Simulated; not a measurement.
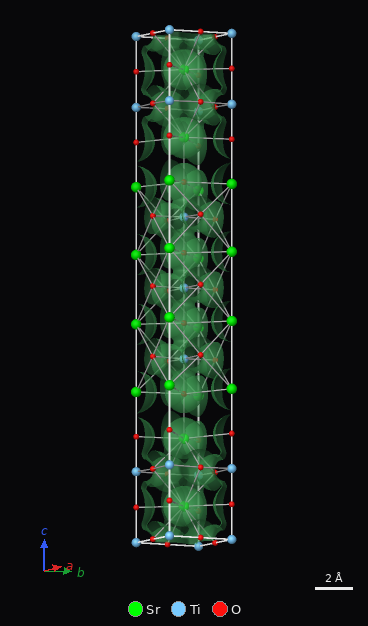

Figure 1: Sr₄Ti₃O₁₀. Isosurface of the valence electron density at 0.3 e/Å³ (green), seen at an oblique angle. Sticks mark near contacts.

Space group I4/mmm; a cell that goes back to a database of computed crystals (as listed there, or changed since), not necessarily the ambient phase; started from the database structure prototype, which need not be the ambient phase; computed without spin polarisation.

These are results of DFT, r2SCAN, plane waves, PAW, not measurements.

In a PAW calculation such maps are meaningful between the atoms, not at the nuclei.

Input file:

```
crystal:
  lattice:
    - [-1.9677097749, 1.9677097749, 14.1633360615]
    - [1.9677097749, -1.9677097749, 14.1633360615]
    - [1.9677097749, 1.9677097749, -14.1633360615]
  atoms:
    - { symbol: Sr, position: [0.5684277486, 0.5684277486, 0.0] }
    - { symbol: Sr, position: [0.4315722514, 0.4315722514, 0.0] }
    - { symbol: Sr, position: [0.2976493235, 0.2976493235, 0.0] }
    - { symbol: Sr, position: [0.7023506765, 0.7023506765, 0.0] }
    - { symbol: Ti, position: [0.0, 0.0, 0.0] }
    - { symbol: Ti, position: [0.8596273616, 0.8596273616, 0.0] }
    - { symbol: Ti, position: [0.1403726384, 0.1403726384, 0.0] }
    - { symbol: O, position: [0.6391387358, 0.1391387358, 0.5] }
    - { symbol: O, position: [0.7905435194, 0.7905435194, 0.0] }
    - { symbol: O, position: [0.2094564806, 0.2094564806, 0.0] }
    - { symbol: O, position: [0.0, 0.5, 0.5] }
    - { symbol: O, position: [0.5, 0.0, 0.5] }
    - { symbol: O, position: [0.0695003366, 0.0695003366, 0.0] }
    - { symbol: O, position: [0.9304996634, 0.9304996634, 0.0] }
    - { symbol: O, position: [0.1391387358, 0.6391387358, 0.5] }
    - { symbol: O, position: [0.8608612642, 0.3608612642, 0.5] }
    - { symbol: O, position: [0.3608612642, 0.8608612642, 0.5] }
kpoints:
  mp_grid: { grid: [8, 8, 8] }
hamiltonian:
  xc: r2scan
scf:
  occupations: { method: fermi_dirac, width: 0.02 }
relax:
  f_tol: 0.005
  cell: {}
output:
  write_density: true
  write_potential: true
  elf: true
  volumetric_format: npy
```

Below, planes, directions and counts refer to the conventional cell (a = 3.90 Å, b = 3.90 Å, c = 28.15 Å, α = 90.00°, β = 90.00°, γ = 90.00°).

The fields are those of the relaxed geometry.

> What does this surface tell about the bonding?

At this value the density is joined into sheets; it holds about 85 % of the electrons treated as valence (semicore included). It bridges the shortest Ti–O (1.95 Å) and Ti–O (1.99 Å) contacts, where the density stays above the isovalue. It is pinched off along the shortest Sr–O (2.49 Å) and Sr–O (2.65 Å) contacts. On the grid the lowest density along these lines, outside the cores, is 0.75 e/Å³ (Ti–O, 1.95 Å), 0.25 e/Å³ (Sr–O, 2.49 Å), 0.65 e/Å³ (Ti–O, 1.99 Å) and 0.18 e/Å³ (Sr–O, 2.65 Å).

The r2SCAN relaxation behind this (17 atoms in its input) took 23 s on one NVIDIA H100 GPU, with 4 threads of AMD EPYC 7R13 (Zen 3). The host was shared, so the time is rough. The program was a development build.
